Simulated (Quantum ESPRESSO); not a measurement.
GeSe: fields calculation (part 2 of 2)

GeSe (Fm-3m, 2 atoms in the cell); Kohn-Sham DFT of a periodic cell, LDA, spin-orbit coupling, PseudoDojo 0.4 FR PBE standard, no spin polarisation (Quantum ESPRESSO 7.5); cutoff 1170.09 eV, 8×8×8 k-mesh, cold smearing of 0.025 eV. The structure derives from a Materials Project entry.

Geometry of the input (Å; fractional positions):
```
0.0000  2.8085  2.8085
2.8085  0.0000  2.8085
2.8085  2.8085  0.0000
Se 0.5000  0.5000  0.5000
Ge 0.0000  0.0000  0.0000
```

### What the program printed, continued
```
   -37.8749 -37.8749 -37.8748 -37.8748 -36.9853 -36.9853 -36.9851 -36.9851
   -36.9843 -36.9843 -14.9842 -14.9842 -14.9825 -14.9825 -14.4067 -14.4067
   -14.4033 -14.4033 -14.4011 -14.4011  -3.8047  -3.8047   1.5143   1.5143
     7.1401   7.1401   7.3654   7.3654   8.5910   8.5910  11.3595  11.3595
    12.4462  12.4462  12.7685  12.7685  16.1332  16.1332  19.6458  19.6458
    20.2420  20.2420  22.1697  22.1698

          k =-0.2652-0.4419 0.4419 (  4021 PWs)   bands (ev):

   -37.8749 -37.8749 -37.8748 -37.8748 -36.9853 -36.9853 -36.9851 -36.9851
   -36.9842 -36.9842 -14.9844 -14.9844 -14.9820 -14.9820 -14.4072 -14.4072
   -14.4026 -14.4026 -14.4006 -14.4006  -3.3702  -3.3702   0.7121   0.7121
     6.9009   6.9009   7.5043   7.5043   8.6401   8.6401  11.2687  11.2687
    11.5597  11.5597  12.5533  12.5533  17.8732  17.8732  20.3203  20.3203
    21.6962  21.6962  21.7628  21.7628

          k =-0.1768-0.3536 0.3536 (  4013 PWs)   bands (ev):

   -37.8749 -37.8749 -37.8748 -37.8748 -36.9853 -36.9853 -36.9851 -36.9851
   -36.9843 -36.9843 -14.9843 -14.9843 -14.9821 -14.9821 -14.4070 -14.4070
   -14.4027 -14.4027 -14.4009 -14.4009  -3.4743  -3.4743   0.8727   0.8727
     6.5710   6.5710   7.9374   7.9374   9.2342   9.2342  10.7550  10.7550
    11.0135  11.0135  13.1188  13.1188  18.0795  18.0795  19.4197  19.4197
    20.4125  20.4125  22.3564  22.3564

          k =-0.0884-0.2652 0.2652 (  4020 PWs)   bands (ev):

   -37.8749 -37.8749 -37.8748 -37.8748 -36.9853 -36.9853 -36.9852 -36.9852
   -36.9843 -36.9843 -14.9842 -14.9842 -14.9827 -14.9827 -14.4062 -14.4062
   -14.4035 -14.4035 -14.4016 -14.4016  -3.9892  -3.9892   1.8315   1.8315
     6.5827   6.5827   8.2463   8.2463   9.6816   9.6816  10.7050  10.7050
    11.0989  11.0989  13.8185  13.8185  16.7047  16.7047  17.7109  17.7109
    20.1165  20.1165  20.9350  20.9350

          k = 0.0000-0.1768 0.1768 (  4019 PWs)   bands (ev):

   -37.8749 -37.8749 -37.8749 -37.8749 -36.9853 -36.9853 -36.9852 -36.9852
   -36.9844 -36.9844 -14.9841 -14.9841 -14.9833 -14.9833 -14.4054 -14.4054
   -14.4041 -14.4041 -14.4028 -14.4028  -4.4701  -4.4701   2.9472   2.9472
     7.0298   7.0298   8.1475   8.1475   9.0413   9.0413  11.8354  11.8354
    12.0420  12.0420  14.1313  14.1313  16.1258  16.1258  16.7471  16.7471
    18.1639  18.1639  19.4446  19.4446

          k = 0.3536 0.0000 0.0000 (  4016 PWs)   bands (ev):

   -37.8749 -37.8749 -37.8749 -37.8749 -36.9852 -36.9852 -36.9852 -36.9852
   -36.9843 -36.9843 -14.9839 -14.9839 -14.9833 -14.9833 -14.4062 -14.4062
   -14.4045 -14.4045 -14.4010 -14.4010  -4.1103  -4.1103   2.6502   2.6502
     6.6074   6.6074   6.8432   6.8432   7.8087   7.8087  12.2987  12.2987
    14.0310  14.0310  14.4316  14.4316  14.7263  14.7263  19.5734  19.5734
    19.7728  19.7728  19.8221  19.8222

          k = 0.4419 0.0884-0.0884 (  4043 PWs)   bands (ev):

   -37.8749 -37.8749 -37.8748 -37.8748 -36.9853 -36.9853 -36.9852 -36.9852
   -36.9843 -36.9843 -14.9840 -14.9840 -14.9828 -14.9828 -14.4069 -14.4069
   -14.4043 -14.4043 -14.3999 -14.3999  -3.6928  -3.6928   2.0371   2.0371
     6.2063   6.2063   6.5432   6.5432   6.9843   6.9843  13.3540  13.3540
    13.9280  13.9280  14.1772  14.1772  14.6760  14.6760  20.9247  20.9247
    21.0574  21.0574  21.6448  21.6448

          k =-0.1768-0.5303 0.5303 (  4037 PWs)   bands (ev):

   -37.8749 -37.8749 -37.8748 -37.8748 -36.9853 -36.9853 -36.9851 -36.9851
   -36.9842 -36.9842 -14.9840 -14.9840 -14.9824 -14.9824 -14.4072 -14.4072
   -14.4037 -14.4037 -14.3997 -14.3997  -3.2731  -3.2731   1.3117   1.3117
     5.3927   5.3927   6.6747   6.6747   7.3097   7.3097  13.0305  13.0305
    13.2512  13.2512  14.6231  14.6231  15.5065  15.5065  20.7506  20.7506
    22.0985  22.0986  22.9170  22.9170

          k =-0.0884-0.4419 0.4419 (  4029 PWs)   bands (ev):

   -37.8749 -37.8749 -37.8748 -37.8748 -36.9853 -36.9853 -36.9851 -36.9851
   -36.9842 -36.9842 -14.9840 -14.9840 -14.9823 -14.9823 -14.4069 -14.4069
   -14.4034 -14.4034 -14.4002 -14.4002  -3.1917  -3.1917   1.0486   1.0486
     5.0773   5.0773   7.1520   7.1520   7.9881   7.9881  12.0927  12.0927
    12.3693  12.3693  15.0562  15.0562  17.4981  17.4981  18.8439  18.8439
    19.9407  19.9407  22.9134  22.9134

          k = 0.0000-0.3536 0.3536 (  4015 PWs)   bands (ev):

   -37.8749 -37.8749 -37.8748 -37.8748 -36.9853 -36.9853 -36.9851 -36.9851
   -36.9843 -36.9843 -14.9841 -14.9841 -14.9825 -14.9825 -14.4064 -14.4064
   -14.4035 -14.4035 -14.4009 -14.4009  -3.5386  -3.5386   1.3422   1.3422
     5.4774   5.4774   7.8368   7.8368   8.9529   8.9529  11.2224  11.2224
    11.4110  11.4110  14.8682  14.8682  17.5327  17.5327  18.4289  18.4289
    19.9627  19.9627  21.3767  21.3767

          k = 0.5303-0.0000 0.0000 (  4028 PWs)   bands (ev):

   -37.8749 -37.8749 -37.8748 -37.8748 -36.9852 -36.9852 -36.9852 -36.9852
   -36.9842 -36.9842 -14.9841 -14.9841 -14.9827 -14.9827 -14.4079 -14.4079
   -14.4045 -14.4045 -14.3987 -14.3987  -3.4299  -3.4299   2.2996   2.2996
     5.1577   5.1577   6.0484   6.0484   6.2594   6.2594  13.2322  13.2322
    15.0663  15.0663  15.1807  15.1807  15.4083  15.4083  20.5582  20.5582
    21.7775  21.7775  23.1909  23.1928

          k =-0.0884-0.6187 0.6187 (  4037 PWs)   bands (ev):

   -37.8749 -37.8749 -37.8748 -37.8748 -36.9852 -36.9852 -36.9852 -36.9852
   -36.9842 -36.9842 -14.9841 -14.9841 -14.9825 -14.9825 -14.4081 -14.4081
   -14.4043 -14.4043 -14.3983 -14.3983  -3.1530  -3.1530   2.0997   2.0997
     4.2425   4.2425   6.0923   6.0923   6.3788   6.3788  13.4908  13.4908
    14.7299  14.7299  15.1018  15.1018  16.2198  16.2198  21.9103  21.9103
    21.9608  21.9608  23.1767  23.1767

          k = 0.0000-0.5303 0.5303 (  4041 PWs)   bands (ev):

   -37.8749 -37.8749 -37.8748 -37.8748 -36.9852 -36.9852 -36.9851 -36.9851
   -36.9842 -36.9842 -14.9839 -14.9839 -14.9825 -14.9825 -14.4075 -14.4075
   -14.4040 -14.4040 -14.3991 -14.3991  -3.0476  -3.0476   1.5552   1.5552
     4.1919   4.1919   6.4675   6.4675   7.0206   7.0206  13.4676  13.4676
    13.7223  13.7223  15.3559  15.3559  16.1905  16.1905  20.2000  20.2000
    21.2027  21.2027  23.5387  23.5388

          k =-0.7071 0.0000 0.0000 (  4040 PWs)   bands (ev):

   -37.8749 -37.8749 -37.8748 -37.8748 -36.9852 -36.9852 -36.9852 -36.9852
   -36.9842 -36.9842 -14.9842 -14.9842 -14.9825 -14.9825 -14.4087 -14.4087
   -14.4045 -14.4045 -14.3977 -14.3977  -3.0954  -3.0954   2.5934   2.5934
     3.7206   3.7206   5.8360   5.8360   6.0446   6.0446  12.9607  12.9607
    15.4185  15.4185  15.7707  15.7707  16.8806  16.8806  21.1672  21.1672
    23.2694  23.2694  23.6607  23.6607

          k = 0.3536 0.1768 0.0000 (  4027 PWs)   bands (ev):

   -37.8749 -37.8749 -37.8748 -37.8748 -36.9853 -36.9853 -36.9852 -36.9852
   -36.9843 -36.9843 -14.9840 -14.9840 -14.9829 -14.9829 -14.4062 -14.4062
   -14.4040 -14.4040 -14.4011 -14.4011  -3.9471  -3.9471   2.0650   2.0650
     6.2856   6.2856   7.4575   7.4575   8.4280   8.4280  11.7802  11.7802
    12.5364  12.5364  14.3336  14.3336  15.4580  15.4580  19.0763  19.0763
    20.1807  20.1807  20.5803  20.5804

          k =-0.2652-0.4419 0.6187 (  4032 PWs)   bands (ev):

   -37.8749 -37.8749 -37.8748 -37.8748 -36.9853 -36.9853 -36.9851 -36.9851
   -36.9842 -36.9842 -14.9841 -14.9841 -14.9824 -14.9824 -14.4068 -14.4068
   -14.4035 -14.4035 -14.4004 -14.4004  -3.4624  -3.4624   1.3056   1.3056
     5.8301   5.8301   6.7360   6.7360   8.7188   8.7188  11.2330  11.2330
    12.9214  12.9214  14.3973  14.3973  16.2694  16.2694  20.1430  20.1430
    20.5484  20.5484  22.1241  22.1244

          k =-0.1768-0.3536 0.5303 (  4028 PWs)   bands (ev):

   -37.8749 -37.8749 -37.8748 -37.8748 -36.9853 -36.9853 -36.9851 -36.9851
   -36.9842 -36.9842 -14.9841 -14.9841 -14.9823 -14.9823 -14.4070 -14.4070
   -14.4031 -14.4031 -14.4003 -14.4003  -3.2106  -3.2106   0.9316   0.9316
     5.8053   5.8053   6.2891   6.2891   9.0054   9.0054  10.7662  10.7662
    13.4024  13.4024  14.1354  14.1354  17.7424  17.7424  18.2453  18.2453
    22.1538  22.1538  22.2704  22.2704

          k =-0.1768-0.5303 0.7071 (  4024 PWs)   bands (ev):

   -37.8749 -37.8749 -37.8748 -37.8748 -36.9852 -36.9852 -36.9852 -36.9852
   -36.9842 -36.9842 -14.9840 -14.9840 -14.9826 -14.9826 -14.4074 -14.4074
   -14.4041 -14.4041 -14.3993 -14.3993  -3.3312  -3.3312   1.7873   1.7873
     5.2575   5.2575   5.6949   5.6949   7.4590   7.4590  13.0650  13.0650
    14.0834  14.0834  14.8752  14.8752  15.6175  15.6175  20.9089  20.9089
    21.5840  21.5840  22.4906  22.4906

          k =-0.0884-0.4419 0.6187 (  4039 PWs)   bands (ev):

   -37.8749 -37.8749 -37.8748 -37.8748 -36.9852 -36.9852 -36.9851 -36.9851
   -36.9842 -36.9842 -14.9839 -14.9839 -14.9825 -14.9825 -14.4074 -14.4074
   -14.4037 -14.4037 -14.3995 -14.3995  -3.0763  -3.0763   1.4770   1.4770
     4.6476   4.6476   5.4600   5.4600   8.3042   8.3042  11.9315  11.9315
    14.6859  14.6859  15.6029  15.6029  16.0808  16.0808  18.8528  18.8528
    22.8899  22.8899  23.3772  23.3775

          k = 0.0000-0.3536 0.5303 (  4034 PWs)   bands (ev):

   -37.8749 -37.8749 -37.8748 -37.8748 -36.9852 -36.9852 -36.9851 -36.9851
   -36.9842 -36.9842 -14.9839 -14.9839 -14.9825 -14.9825 -14.4070 -14.4070
   -14.4035 -14.4035 -14.4000 -14.4000  -3.1389  -3.1389   1.2888   1.2888
     4.8426   4.8426   5.8555   5.8555   8.9951   8.9951  11.0197  11.0197
    14.1418  14.1418  15.3926  15.3926  17.3527  17.3527  17.8072  17.8072
    21.4647  21.4647  22.3502  22.3502

          k =-0.7071 0.1768-0.0000 (  4032 PWs)   bands (ev):

   -37.8748 -37.8748 -37.8748 -37.8748 -36.9852 -36.9852 -36.9852 -36.9852
   -36.9842 -36.9842 -14.9840 -14.9840 -14.9825 -14.9825 -14.4080 -14.4080
   -14.4042 -14.4042 -14.3985 -14.3985  -3.0457  -3.0457   2.0326   2.0326
     3.9569   3.9569   5.4706   5.4706   7.2234   7.2234  13.5342  13.5342
    13.8861  13.8861  15.9084  15.9084  16.5224  16.5224  20.3884  20.3884
    22.1676  22.1676  24.4458  24.4464

          k =-0.7071 0.3536 0.0000 (  4056 PWs)   bands (ev):

   -37.8748 -37.8748 -37.8748 -37.8748 -36.9852 -36.9852 -36.9851 -36.9851
   -36.9842 -36.9842 -14.9838 -14.9838 -14.9826 -14.9826 -14.4075 -14.4075
   -14.4035 -14.4035 -14.3996 -14.3996  -2.9928  -2.9928   1.6188   1.6188
     4.5729   4.5729   4.6574   4.6574   9.1321   9.1321  11.1507  11.1507
    15.4973  15.4973  15.6398  15.6398  17.2504  17.2504  17.3345  17.3345
    22.7814  22.7814  23.7416  23.7417

     the Fermi energy is    10.1126 ev

     WARNING: integrated charge=    30.00001780, expected=    30.00000000

!    total energy              =    -419.71382009 Ry
     estimated scf accuracy    <          7.9E-12 Ry
     smearing contrib. (-TS)   =       0.00000003 Ry
     internal energy E=F+TS    =    -419.71382012 Ry

     The total energy is F=E-TS. E is the sum of the following terms:
     one-electron contribution =    -203.19236945 Ry
     hartree contribution      =     115.18721269 Ry
     xc contribution           =     -90.47467807 Ry
     ewald contribution        =    -241.23398528 Ry

     convergence has been achieved in   9 iterations

     Forces acting on atoms (cartesian axes, Ry/au):

     atom    1 type  1   force =    -0.00000000    0.00000000   -0.00000000
     atom    2 type  2   force =    -0.00000000   -0.00000000   -0.00000000

     Total force =     0.000000     Total SCF correction =     0.000000

     Computing stress (Cartesian axis) and pressure

          total   stress  (Ry/bohr**3)                   (kbar)     P=      -39.63
  -0.00026940  -0.00000000  -0.00000000          -39.63       -0.00       -0.00
  -0.00000000  -0.00026940  -0.00000000           -0.00      -39.63       -0.00
  -0.00000000  -0.00000000  -0.00026940           -0.00       -0.00      -39.63

=------------------------------------------------------------------------------=
   JOB DONE.
=------------------------------------------------------------------------------=
```

### File pp_potential_ks.out
```
This program is part of the open-source Quantum ESPRESSO suite
     for quantum simulation of materials; please cite
         "P. Giannozzi et al., J. Phys.:Condens. Matter 21 395502 (2009);
         "P. Giannozzi et al., J. Phys.:Condens. Matter 29 465901 (2017);
         "P. Giannozzi et al., J. Chem. Phys. 152 154105 (2020);
          URL
     in publications or presentations arising from this work. More details at

     ./tmp/pwscf.save/

     IMPORTANT: XC functional enforced from input :
     Exchange-correlation= PZ
                           (   1   1   0   0   0   0   0)
     Any further DFT definition will be discarded
     Please, verify this is what you really want

     G-vector sticks info
     --------------------
     sticks:   dense  smooth     PW     G-vecs:    dense   smooth      PW
     Sum        1345    1345    379                32311    32311    5029

     Using Slab Decomposition

     Calling punch_plot, plot_num =   1
     Writing data to file  potential_ks.dat
     Reading data from file  potential_ks.dat

     Writing data to be plotted to file potential_ks.cube
     Plot Type: 3D                     Output format: Gaussian cube

=------------------------------------------------------------------------------=
   JOB DONE.
=------------------------------------------------------------------------------=
```

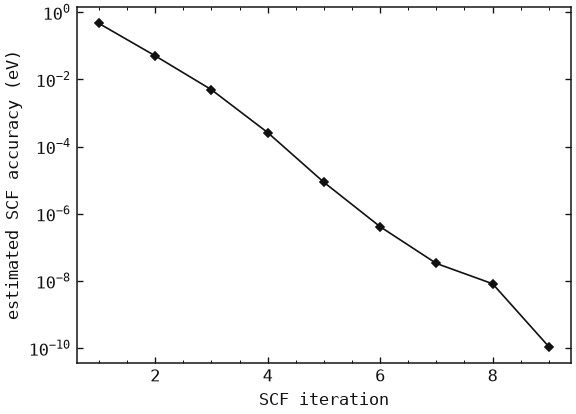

Convergence of the self-consistent field: estimated SCF accuracy against the iteration. The field takes 9 iterations in all.

### Results in brief

- outcome: converged
- space group (tolerance 0.01 Å): Fm-3m (225)
- electrons treated: 30
- free energy: −5710.4974 eV
- Fermi energy: 10.113 eV
- gap on the k-point mesh: 0.13 eV
- pressure: −3.96 GPa
- largest force (length of the vector): under 0.001 eV/Å
- wall time: 2.7 min
- peak memory: 0.28 GiB

### Remarks

Settings noted for this run: smearing set to cold (from fermi-dirac); width set to 0.025 (from 0.1). Also noted for this run: potentials made for another functional. Points of doubt noted for this run: potentials made for another functional.

Hardware used: one thread of Arm Neoverse V2. The host was shared with other jobs.
